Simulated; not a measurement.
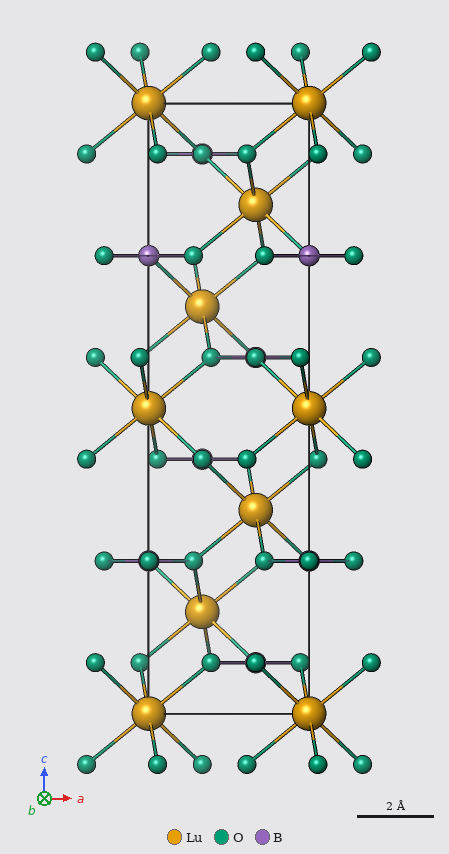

Polyhedral model, viewed along the b axis. Lines trace the edges of the conventional unit cell. Some neighbours outside the box are added.

Cell dimensions are a = 4.904 Å, b = 4.904 Å, c = 16.174 Å, α = 90.00°, β = 90.00°, γ = 120.00°.

The composition is LuBO₃.

**Identify the Bravais lattice.**

Rhombohedral (trigonal R) lattice; the crystal system is trigonal.

**What does the coordination shell of Lu look like?**

Each Lu has six O in an octahedral arrangement at about 2.2 Å.

**What lies around B?**

Each B has three O in a trigonal planar arrangement at about 1.4 Å.

**How do the bonded atoms link up through the crystal?**

The bonds build a three-dimensional framework.

**What shapes are drawn, and how do they link up?**

The polyhedra are BO3 triangles; they share no atoms with one another.

The geometry is that of a structure as deposited in the Crystallography Open Database, scaled to 99.3 % of the listed volume, without relaxation. The program was used for an electronic-structure calculation on it.

At this level of theory the cell isn't at rest (compressed, at 7 GPa and force components up to 0.8 eV/Å), so its distances can differ from those at equilibrium, the more so the softer the solid.

Run time: the run behind this (10 atoms in its input) needed 1.8 min of wall time on one thread (processor not recorded). The program was a development build.
